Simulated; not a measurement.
Consider BaAs2Rh2.

```xyz
5
Lattice="0.0000 4.0612 0.0000 -4.0612 0.0000 0.0000 2.0306 -2.0306 6.5302" Properties=species:S:1:pos:R:3 pbc="T T T"
Ba   -0.0053    0.0014    0.0435
Rh   -2.0101    0.0170    3.2844
Rh   -0.0415    1.9962    3.2283
As   -2.0234    2.0000    1.8828
As    0.0308   -0.0313    4.6198
```

Space group P1; a structure from a database of computed crystals, not necessarily the ambient phase; changed on purpose from its base cell (atoms moved at random by about 0.05 A); not relaxed (largest force 0.8 eV/Å); computed pressure about −3 GPa in this cell.

Level of theory: Kohn-Sham DFT of a periodic cell, PBEsol, built-in PAW.

> What will maps of the valence pseudo-density and electron localisation function show?

Ba–As (3.43 Å): ρ is about 0.11 e/Å³ halfway; the ELF is about 0.10 at the midpoint: no localised pair shows between them.

> Does the calculation make it a metal, or give it a gap?

It has no gap at the Fermi level in this calculation.

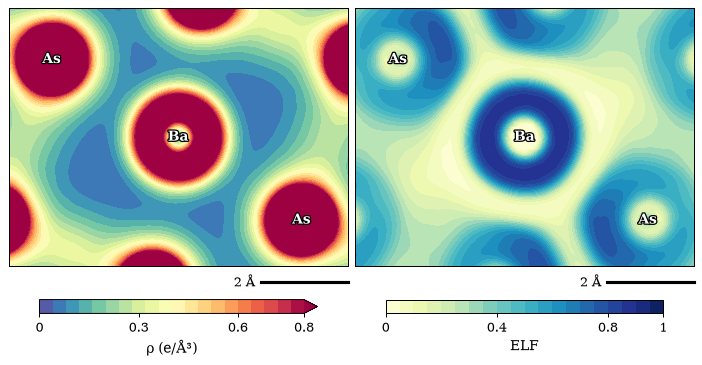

Computed valence pseudo-density and electron localisation function on the (11̄0) plane of the conventional cell, in this order. 

Core electrons are frozen (PAW), and the valence fields are smoothed inside the atomic spheres.

Run time: the PBEsol single point behind this (5 atoms in its input) took 2.2 min of wall time on 2 threads of Arm Neoverse V2, with a peak memory of 1.3 GiB. The command was `dft run input.yaml --threads 2 --pin off --max-ram 5632MiB --backend cpu --events-out ev --progress --plain --runs-dir out`. The host was shared, so the time is rough. The program was a development build.
